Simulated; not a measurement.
Start from this file.

```cif
data_structure
_symmetry_space_group_name_H-M 'P 63/m m c'
_symmetry_Int_Tables_number 194
_cell_length_a 3.5657
_cell_length_b 3.5657
_cell_length_c 14.6478
_cell_angle_alpha 90.000
_cell_angle_beta 90.000
_cell_angle_gamma 120.000
_cell_volume 161.28
loop_
_atom_site_label
_atom_site_type_symbol
_atom_site_symmetry_multiplicity
_atom_site_Wyckoff_symbol
_atom_site_fract_x
_atom_site_fract_y
_atom_site_fract_z
_atom_site_occupancy
Te1 Te 4 f 0.33333 0.66667 0.62782 1
Mo1 Mo 2 c 0.33333 0.66667 0.25000 1
```

Work out the structure from the coordinates.

Answer. The material is Te$_{2}$Mo. The lattice is primitive hexagonal and the space group P6_3/mmc (No. 194). In terms of structure types, this is 2H molybdenite (MoS₂) type. The cell holds 6 atoms (4 Te, 2 Mo), Z = 2. Te is surrounded by three Mo in a trigonal pyramidal arrangement at 2.73 Å. Around each Mo lie six Te in a trigonal prismatic arrangement at 2.73 Å. The contacts within bonding distance build Te2Mo layers parallel to (001).

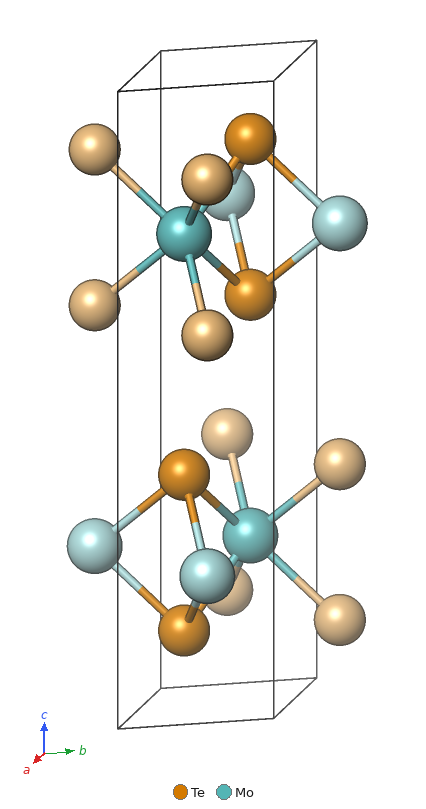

Structure drawing (ball-and-stick), viewed slightly off an axis. The outline marks the conventional unit cell. Outside the box, the atoms bonded to those within are drawn, in fainter colours. Colours: tellurium orange, molybdenum teal.

The cell started as a structure based on an entry of the Materials Project. Earlier steps of the study may have refined or changed the cell and positions. It went into a calculation with the program.

At this level of theory the cell isn't at rest (stretched, at -5 GPa), so its distances can differ from those at equilibrium, the more so the softer the solid.

A run of the LDA single point behind this (6 atoms in its input) needed 1 s of wall time on 8 threads of Arm Neoverse V1, with a peak memory of 0.69 GiB. Launch command: `dft run input.yaml --threads 8 --pin off --max-ram 20480MiB --backend cpu --events-out ev --progress --plain --runs-dir out`. The host was shared with other jobs. The program was a development build.
